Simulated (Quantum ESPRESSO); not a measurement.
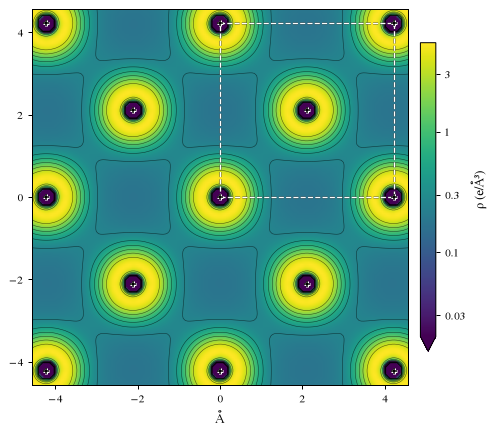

The valence electron density on a plane through atoms (crosses mark nuclei in the plane).

The calculation used Kohn-Sham DFT of a periodic cell, PBEsol, GBRV 1.5 PBEsol (Quantum ESPRESSO).

Candidates:
A. Ta, a = 4.22 Å, b = 4.22 Å, c = 4.22 Å, α = 90.00°, β = 90.00°, γ = 90.00°. Space group Fm-3m; computed pressure about −6 GPa in this cell.
B. In$_{2}$GaAs$_{3}$, a = 4.28 Å, b = 4.28 Å, c = 18.12 Å, α = 90.00°, β = 90.00°, γ = 90.00°. Space group I-4m2; a structure from a database of computed crystals, not necessarily the ambient phase; computed pressure about −3 GPa in this cell.

> Which candidate gave the map?

Candidate A: Ta on the (010) plane of the conventional cell, which holds Ta. Ta–Ta (2.98 Å): the density is about 0.27 e/Å³ at the midpoint.

Timing: of two timed runs behind this (PBEsol single point), the shorter needed 9.1 s of wall time and the longer 30 min, on 2 MPI ranks of Arm Neoverse V2. The hosts were shared with other jobs, which can slow a run. The version of Quantum ESPRESSO was 7.5.
